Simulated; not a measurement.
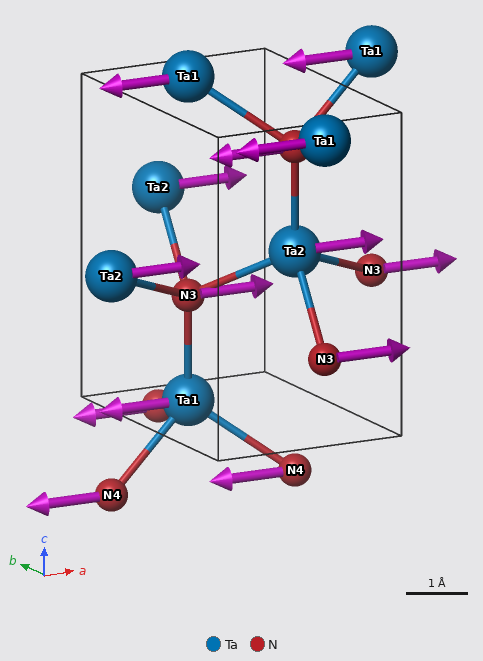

The lowest optical mode of solid TaN, space group P6₃mc (No. 186), at the zone centre. The purple arrows give the relative displacements of the atoms. A ball-and-stick model of the cell of the calculation, seen from a free direction.

These are results of DFT r2SCAN, scalar-relativistic, plane waves, PAW, not measurements.

Input file:
```yaml
crystal:
  lattice:
    - [3.1372202331, 0.0, 0.0]
    - [-1.5686101166, 2.7169124191, 0.0]
    - [0.0, 0.0, 6.079225126]
  atoms:
    - { symbol: Ta, position: [0.3333333333, 0.6666666667, 0.0307759405] }
    - { symbol: Ta, position: [0.6666666667, 0.3333333333, 0.5307759405] }
    - { symbol: "N", position: [0.3333333333, 0.6666666667, 0.3542240595] }
    - { symbol: "N", position: [0.6666666667, 0.3333333333, 0.8542240595] }
basis:
  ecutwfc: 500
kpoints:
  mp_grid: { grid: [18, 18, 8] }
hamiltonian:
  xc: r2scan
scf:
  occupations: { method: fermi_dirac, width: 0.15 }
output:
  eigenvalues: true
phonons:
  method: dfpt
  eigenvectors: true
```

Launched with:
```bash
dft run input.yaml --threads 1 --pin off --max-ram 3072MiB --backend cpu --events-out ev --progress --plain --runs-dir out
```

The frequencies depend somewhat on the k-mesh and the smearing.

**Is the structure stable against all modes at this point?**

Yes: this softest mode has a real frequency, and so have all others here. That speaks for this wave vector alone: the rest of the zone wasn't checked in this run. This is the E₂ mode (doubly degenerate; one member of the set is drawn) at 2.67 THz, the lowest optical level, Raman-active by symmetry. All motion is along a; atoms of one kind move against one another, with no net shift of any sublattice; it mainly bends the N–Ta bonds; the kinetic energy is shared as Ta 92 %, N 8 %.

Timing: the r2SCAN phonon run behind this took 9.8 min of wall time on one thread of AMD EPYC 9R45 (Zen 5), with a peak memory of 3 GiB. The host was shared, and the program was a development build.
